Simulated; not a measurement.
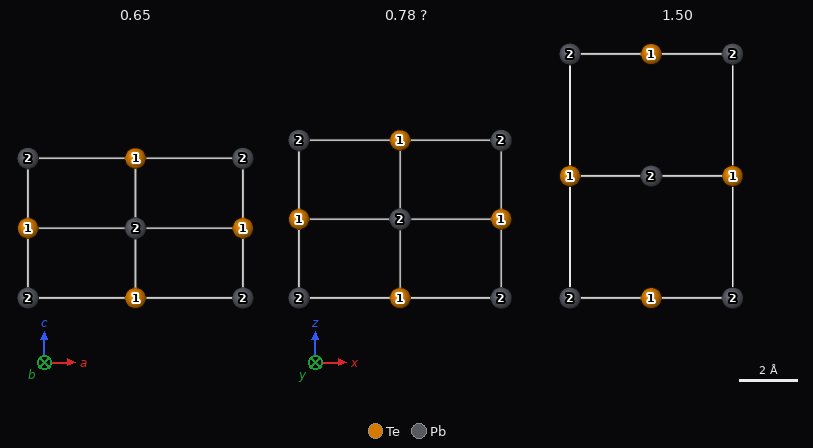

Energy scan for a crystal of TePb (Fm-3m), in which the ratio of the cell's length along z to its lengths across, counted as 1 for the reference, is changed at fixed volume (a tetragonal or Bain path), with the atoms kept at their fractional coordinates. x, y and z are the Cartesian axes of the input. A ball-and-stick model of the conventional cell (4 times the calculation's cell), seen along the b axis. Lengths and directions refer to the drawn axes.

All numbers below come from an electronic-structure code, DFT r2SCAN, scalar-relativistic, plane waves, PAW. (plane-wave cutoff 500 eV; k-point mesh 8 × 8 × 8; occupations gaussian; smearing width 0.05 eV; no spin polarisation). Energies (free energies at the smearing named) are counted from the cell as listed in its source, which wasn't relaxed.

```json
{"axial ratio over its reference value": "0.650", "ΔE (meV/atom)": "2027"}
{"axial ratio over its reference value": "0.707", "ΔE (meV/atom)": "1284"}
{"axial ratio over its reference value": "0.780", "ΔE (meV/atom)": "?"}
{"axial ratio over its reference value": "0.850", "ΔE (meV/atom)": "287"}
{"axial ratio over its reference value": "0.920", "ΔE (meV/atom)": "69"}
{"axial ratio over its reference value": "0.960", "ΔE (meV/atom)": "16"}
{"axial ratio over its reference value": "1.000", "ΔE (meV/atom)": "0"}
{"axial ratio over its reference value": "1.050", "ΔE (meV/atom)": "20"}
{"axial ratio over its reference value": "1.100", "ΔE (meV/atom)": "72"}
{"axial ratio over its reference value": "1.200", "ΔE (meV/atom)": "239"}
{"axial ratio over its reference value": "1.300", "ΔE (meV/atom)": "450"}
{"axial ratio over its reference value": "1.414", "ΔE (meV/atom)": "726"}
{"axial ratio over its reference value": "1.500", "ΔE (meV/atom)": "945"}
```

Q: Estimate the missing energy from the other rows, and compare with the calculation.

A: A straight line between the two neighbours gives 775 meV/atom. A cubic through the four nearest rows (0.650, 0.707, 0.850, 0.920) gives, with Lagrange weights, (−0.2324)(2027) + (0.7338)(1284) + (0.6636)(287) + (−0.1650)(69) = 650 meV/atom. The calculation gives 664 meV/atom, so the cubic is 14 meV/atom too low and the straight line 111 meV/atom too high, as the curve bends upwards here.

The whole profile:

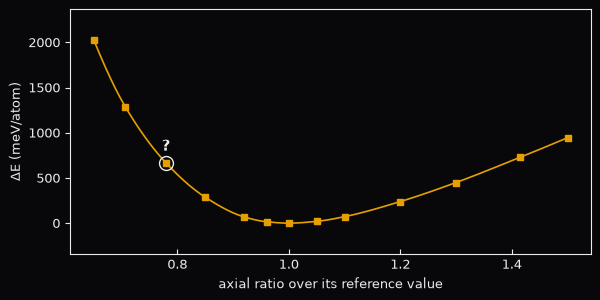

Timing: 12 of the runs behind this (r2SCAN single point; inputs of 2 atoms) took 6.5 to 15 s of wall time each (median 13 s), on one thread of Arm Neoverse V1. Launch command: `dft run input.yaml --threads 1 --pin off --max-ram 2560MiB --backend cpu --events-out ev --progress --plain --runs-dir out`. The hosts were shared, and the program was a development build.
